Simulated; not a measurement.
System: Ga, space group I4/mmm (No. 139).

Starting cell:
```
Ga
1.0
    -1.40400    1.40400    2.22900
     1.40400   -1.40400    2.22900
     1.40400    1.40400   -2.22900
Ga
1
Direct
  0.00000 0.00000 0.00000
```

Computed with an electronic-structure code: volume and cell lengths of one structure relaxed by several density functionals; plane waves with PAW datasets, Γ-centred k mesh. All runs: no spin polarisation.

- occupations: Gaussian
- smearing width: 0.1 eV

The space group named is that of the starting cell.

Predict the volume by functional. The cases: PBE; LDA; PBE+D3(BJ).

LDA gives 17.13 Å³/atom, PBE+D3(BJ) 17.95 Å³/atom and PBE 18.96 Å³/atom.

```csv
functional,volume (Å³/atom)
PBE,18.96
LDA,17.13
PBE+D3(BJ),17.95
```

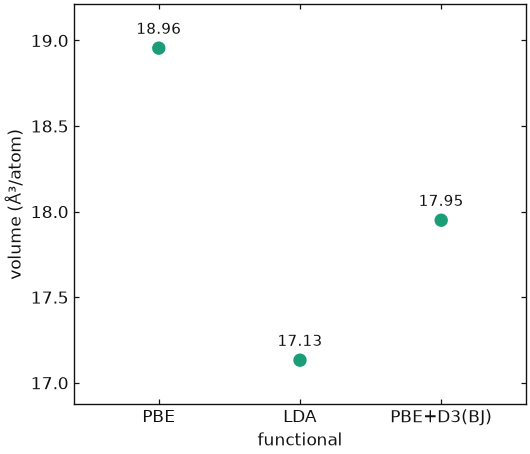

Wall times, where recorded: PBE cell relaxation, 38 s; LDA cell relaxation, 43 s; PBE+D3(BJ) cell relaxation, 47 s. They ran on one thread (processor not recorded). The times give a sense of scale, and aren't a controlled comparison. The program was a development build.
